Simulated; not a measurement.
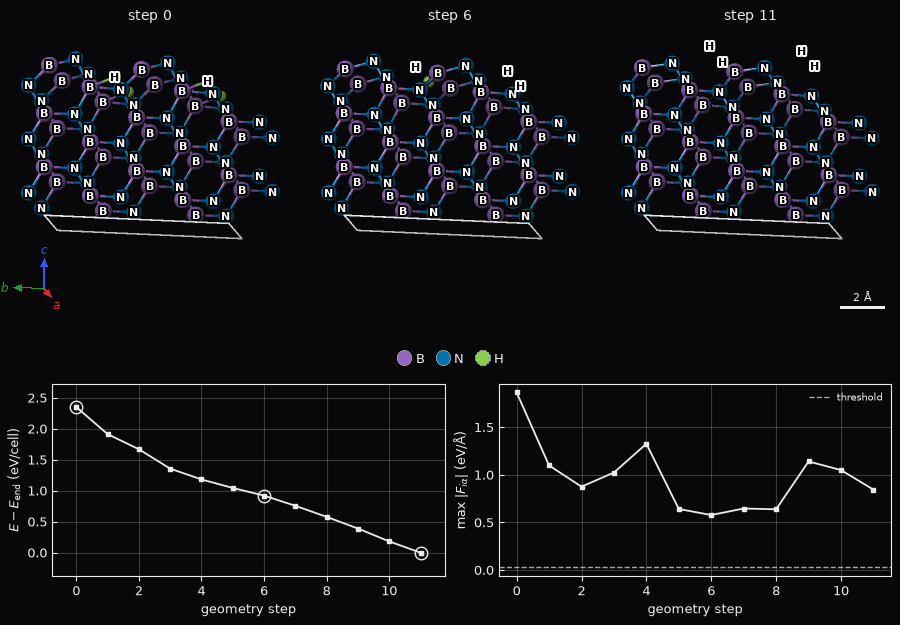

Frames of a constrained relaxation of a slab of composition B$_{6}$HN$_{6}$ (cut from the R3m phase), marked on the history of the run. The picture is a ball-and-stick view of the 1 × 2 repeat of the cell, outlined in the plane, without the vacuum, seen from a free direction.

Case: H put at a hollow B-N-B site. The slab is the (1 1 0) face of BN with H on it. 6 atoms are held fixed.

Theory: DFT PBEsol, scalar-relativistic, plane waves, PAW. Settings: plane-wave cutoff 420 eV; k-point mesh 8 × 7 × 1; occupations gaussian; smearing width 0.05 eV; collinear spin; dipole correction; atoms relaxed in a fixed cell; force threshold 0.03 eV/Å; at most 70 steps.

> Describe the path.

The run was cut off at its time limit before the relaxation converged, so the last structure is only a point on the way. The H atom moves most: 1.44 Å at 24° to the normal (+c side). By element the largest moves are H 1.44 Å, B 0.92 Å, N 0.38 Å. The lattice vectors keep their values. Among the contacts that change: H–N 1.316 → 2.774 Å, B–H 2.412 → 1.205 Å, B–H 1.505 → 2.616 Å, B–N 1.301 → 1.404 Å. New near contacts form: B–H (2.41 → 1.21 Å). Among the angles between lasting bonds that change: N–B–N 150.8° → 117.4°, B–N–B 101.7° → 114.9°, B–N–B 104.8° → 113.7°. Over 11 geometry steps the energy falls by 2.351 eV per cell of the calculation. Largest force component left free by the constraints: 1.9 eV/Å at the start, 0.85 eV/Å at the end. The program noted that the starting moments weren't kept. From step 0 to 6: a B atom moves most (0.72 Å), energy −1.430 eV per cell of the calculation. From step 6 to 11: the H atom moves most (0.96 Å), energy −0.921 eV per cell of the calculation.

Limits of the set-up: the periodic images lie only 3.8 Å apart, so the values are limited by the cell's size.

Run time: the PBEsol relaxation behind this (13 atoms in its input) was stopped at its time limit after 56 min of wall time on one thread of Intel Xeon Platinum 8375C (Ice Lake), with a peak memory of 1.2 GiB. Launch command: `dft run input.yaml --threads 1 --pin off --max-ram 2560MiB --backend cpu --events-out ev --progress --plain --runs-dir out`. The host was shared, so the time is rough. The program was a development build.
